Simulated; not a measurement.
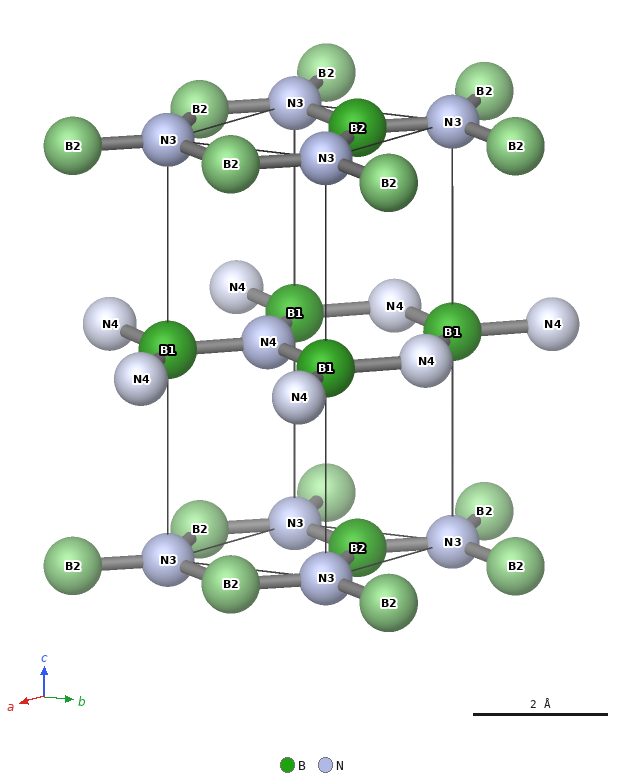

Fig. 1: The structure as given in the input (ball-and-stick view of the cell of the calculation, seen at an oblique angle; neighbours outside the cell are drawn fainter; atoms are numbered from 1 in the order of the input). Near neighbours in the crystal (not all of them lie inside the picture): B has 3 N at 1.36 to 1.54 Å; N has 3 B at 1.36 to 1.54 Å.

**BN: one change and its effect**

System: BN (Pm, 4 atoms in the cell).
Method of the first run: DFT PBE+D3(BJ), scalar-relativistic, plane waves, PAW, no spin polarisation.

The structure derives from an entry of the Crystallography Open Database. Text and figures count atoms from 1; the logs count them from 0 in places.

The input, the first run:
```yaml
crystal:
  lattice:
    - [2.5099983704, 0.0, 0.0]
    - [-1.2549991852, 2.1737223522, 0.0]
    - [0.0, 0.0, 6.69]
  atoms:
    - { symbol: B, position: [0.0, 0.0, 0.5] }
    - { symbol: B, position: [0.3333333333, 0.6666666667, 0.0] }
    - { symbol: "N", position: [0.0, 0.0, 0.0] }
    - { symbol: "N", position: [0.6268260033, 0.3333333333, 0.5] }
basis:
  ecutwfc: 420
kpoints:
  mp_grid: { grid: [12, 12, 4] }
hamiltonian:
  xc: pbe
  dispersion: d3bj
scf:
  occupations: { method: gaussian, width: 0.05 }
output:
  forces: true
  stress: true
  eigenvalues: true
```

Hardware: 1 thread of an x86-64 CPU, shared host.

Output, shortened to warnings, some set-up lines, iterations and results (the first run):
```
Basis set: ecut = 420 eV, 713 PW (Γ), exchange–correlation on 36×36×90 points (8 copies of the dense FFT grid, shifted against one another)
Symmetry: 2 space group operations
k-points: 222 of 576 (time reversal used)
Initial density: superposition of atomic densities (neutral atoms: chi_scale 0, normalization atom), corrected by the library's trained network
[...]
SCF iter   1: F=—  HF=-1085.166132 eV  |F-HF|=—  |Δ(HF+E_count)|=         —  Δρ=1.91e-3  dr2=4.19e-4  ethr=1.77e-3  ⟨swp⟩=6.5  Hψ=16309  notcnv=0
SCF iter   2: F=—  HF=-1085.167351 eV  |F-HF|=—  |Δ(HF+E_count)|=   1.22e-3  Δρ=9.11e-4  dr2=7.78e-5  ethr=2.62e-6  ⟨swp⟩=2.0  Hψ=6066  notcnv=0
SCF iter   3: F=—  HF=-1085.167696 eV  |F-HF|=—  |Δ(HF+E_count)|=   3.45e-4  Δρ=4.32e-4  dr2=1.68e-5  ethr=4.86e-7  ⟨swp⟩=2.1  Hψ=4335  notcnv=0
SCF iter   4: F=—  HF=-1085.167801 eV  |F-HF|=—  |Δ(HF+E_count)|=   1.05e-4  Δρ=2.91e-5  dr2=1.24e-7  ethr=1.05e-7  ⟨swp⟩=2.0  Hψ=4416  notcnv=0
SCF iter   5: F=-1085.167802 eV  HF=-1085.167802 eV  |F-HF|=9.40e-9  |Δ(HF+E_count)|=   4.69e-7  Δρ=1.14e-5  dr2=3.69e-8  ethr=7.75e-10  ⟨swp⟩=2.0  Hψ=4418  notcnv=0
SCF iter   6: F=-1085.167802 eV  HF=-1085.167802 eV  |F-HF|=2.50e-9  |Δ(HF+E_count)|=   5.27e-9  Δρ=3.44e-6  dr2=3.01e-9  ethr=2.30e-10  ⟨swp⟩=2.5  Hψ=10524  notcnv=0
SCF 1 converged in 6 iterations: F = -1085.167802 eV  dr2 = 3.01e-9
SCF converged after 6 iterations
Free energy (F): -1085.167802 eV
Harris-Foulkes:  -1085.167802 eV  (|F-HF|=2.50e-9)
Internal energy: -1085.167802 eV  (E = F + TS)
E sigma→0 (E₀):  -1085.167802 eV
Fermi energy:    6.714120 eV
--- Per-component energies (eV) ---
  E_band       = -39.828788
  E_kinetic    = 366.516959
  E_local      = -700.410380  (includes V_loc(G=0)·N_el)
  E_nonlocal   = 115.759100
  E_hartree    = 226.318988
  E_xc         = -184.298898
  E_vxc        = -228.639878  (∫ρ·V_xc dr)
  E_paw        = -413.641524  (= ΣΔE_a)
  E_vpaw       = -45.693036  (= ΣTr[D̂ρ^β])
  E_aug_tail   = 0.000198  (compensation charges beyond the density's cutoff)
  E_ewald      = -494.855106
  E_disp       = -0.557139  (pairwise vdW)
  E_smearing   = -0.000000  (= −TS)
  E_closure    = -0.000000  (closes the sum)
  Σ components = -1085.167802   (vs F -1085.167802, Δ=0.00e0)
--- Forces (eV/Å), atoms counted from 1 ---
  atom   1  B     -4.09856952    -0.64197481     0.00000000
  atom   2  B      0.00685356     0.00095656     0.00000000
  atom   3  N     -0.01493497    -0.00377799     0.00000000
  atom   4  N      4.10664035     0.64479220     0.00000000
  max |Σ_I F_I| component: 1.06e-5 eV/Å
--- Stress (GPa, compression-positive) ---
        1.961732       5.634998       0.000000
        5.635035       0.470483       0.000000
        0.000000       0.000000      -0.381671
  P = ⅓ Tr σ = 0.6835 GPa (6.835 kbar)
```

The second run used a changed input.

The two runs side by side:

| quantity | the first run | the second run |
| --- | --- | --- |
| outcome | converged | converged |
| free energy per atom (eV) | −271.2920 | −271.2513 |
| gap on the mesh (eV) | 4.15 | 3.75 |
| pressure (GPa) | 0.68 | 2.16 |
| largest force (eV/Å) | 4.157 | 4.992 |
| SCF iterations | 6 | 6 |
| irreducible k-points | 222 | 222 |
| plane waves at Γ | 713 | 713 |
| wall time (shared host) | 3.9 s | 4.2 s |

What was changed in the input?

The change (lines with − go, lines with + come):
```diff
-    - { symbol: "N", position: [0.6268260033, 0.3333333333, 0.5] }
+    - { symbol: "N", position: [0.649828021, 0.3793373687, 0.5] }
```

With the same functional and potentials, the second run lies 40.6 meV per atom higher. The gap on the mesh goes from 4.15 to 3.75 eV. The pressure goes from 0.68 to 2.16 GPa. The largest force goes from 4.157 to 4.992 eV/Å. The number of SCF iterations is the same.

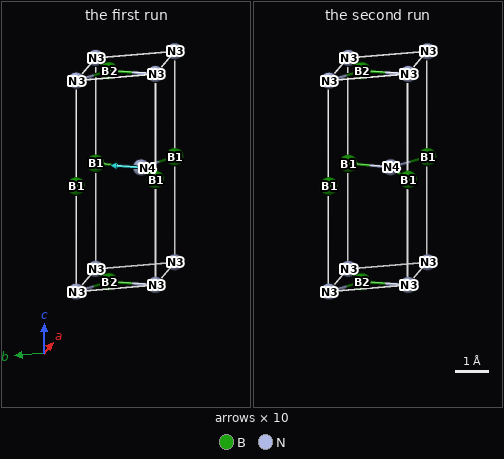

Fig. 2: The two input geometries at one scale (ball-and-stick view of the cell of the calculation, seen at an oblique angle). The teal arrows on the first give the shifts of the atoms relative to the cell, magnified 10 times. The largest move is that of N4, 0.10 Å. B stays in place. The lattice vectors keep their values. Among the contacts that change: B1–N4 1.453 → 1.353 Å.

Output, shortened to warnings, some set-up lines, iterations and results (the second run):
```
Basis set: ecut = 420 eV, 713 PW (Γ), exchange–correlation on 36×36×90 points (8 copies of the dense FFT grid, shifted against one another)
Symmetry: 2 space group operations
k-points: 222 of 576 (time reversal used)
Initial density: superposition of atomic densities (neutral atoms: chi_scale 0, normalization atom), corrected by the library's trained network
[...]
SCF iter   1: F=—  HF=-1085.003522 eV  |F-HF|=—  |Δ(HF+E_count)|=         —  Δρ=2.06e-3  dr2=4.64e-4  ethr=1.77e-3  ⟨swp⟩=6.5  Hψ=16342  notcnv=0
SCF iter   2: F=—  HF=-1085.004855 eV  |F-HF|=—  |Δ(HF+E_count)|=   1.33e-3  Δρ=9.79e-4  dr2=8.78e-5  ethr=2.90e-6  ⟨swp⟩=2.2  Hψ=6080  notcnv=0
SCF iter   3: F=—  HF=-1085.005263 eV  |F-HF|=—  |Δ(HF+E_count)|=   4.07e-4  Δρ=4.30e-4  dr2=2.12e-5  ethr=5.49e-7  ⟨swp⟩=2.1  Hψ=4317  notcnv=0
SCF iter   4: F=—  HF=-1085.005347 eV  |F-HF|=—  |Δ(HF+E_count)|=   8.48e-5  Δρ=3.50e-5  dr2=1.69e-7  ethr=1.33e-7  ⟨swp⟩=2.0  Hψ=4364  notcnv=0
SCF iter   5: F=-1085.005348 eV  HF=-1085.005348 eV  |F-HF|=4.89e-9  |Δ(HF+E_count)|=   7.41e-7  Δρ=9.85e-6  dr2=2.57e-8  ethr=1.06e-9  ⟨swp⟩=2.0  Hψ=4410  notcnv=0
SCF iter   6: F=-1085.005348 eV  HF=-1085.005348 eV  |F-HF|=7.86e-10  |Δ(HF+E_count)|=   1.52e-8  Δρ=4.66e-6  dr2=5.84e-9  ethr=1.60e-10  ⟨swp⟩=2.4  Hψ=10751  notcnv=0
SCF 1 converged in 6 iterations: F = -1085.005348 eV  dr2 = 5.84e-9
SCF converged after 6 iterations
Free energy (F): -1085.005348 eV
Harris-Foulkes:  -1085.005348 eV  (|F-HF|=7.86e-10)
Internal energy: -1085.005348 eV  (E = F + TS)
E sigma→0 (E₀):  -1085.005348 eV
Fermi energy:    6.840418 eV
--- Per-component energies (eV) ---
  E_band       = -39.936811
  E_kinetic    = 366.817833
  E_local      = -701.633797  (includes V_loc(G=0)·N_el)
  E_nonlocal   = 115.967222
  E_hartree    = 226.685173
  E_xc         = -184.340578
  E_vxc        = -228.689280  (∫ρ·V_xc dr)
  E_paw        = -413.709759  (= ΣΔE_a)
  E_vpaw       = -45.770316  (= ΣTr[D̂ρ^β])
  E_aug_tail   = 0.000198  (compensation charges beyond the density's cutoff)
  E_ewald      = -494.234477
  E_disp       = -0.557163  (pairwise vdW)
  E_smearing   = -0.000000  (= −TS)
  E_closure    = -0.000000  (closes the sum)
  Σ components = -1085.005348   (vs F -1085.005348, Δ=0.00e0)
--- Forces (eV/Å), atoms counted from 1 ---
  atom   1  B     -2.81333154     4.11325162     0.00000000
  atom   2  B      0.00493669    -0.00675379     0.00000000
  atom   3  N     -0.00770632     0.01505968     0.00000000
  atom   4  N      2.81608498    -4.12152863     0.00000000
  max |Σ_I F_I| component: 2.89e-5 eV/Å
--- Stress (GPa, compression-positive) ---
       -2.376422       4.326477       0.000000
        4.326369       9.224312       0.000000
        0.000000       0.000000      -0.381298
  P = ⅓ Tr σ = 2.1555 GPa (21.555 kbar)
```
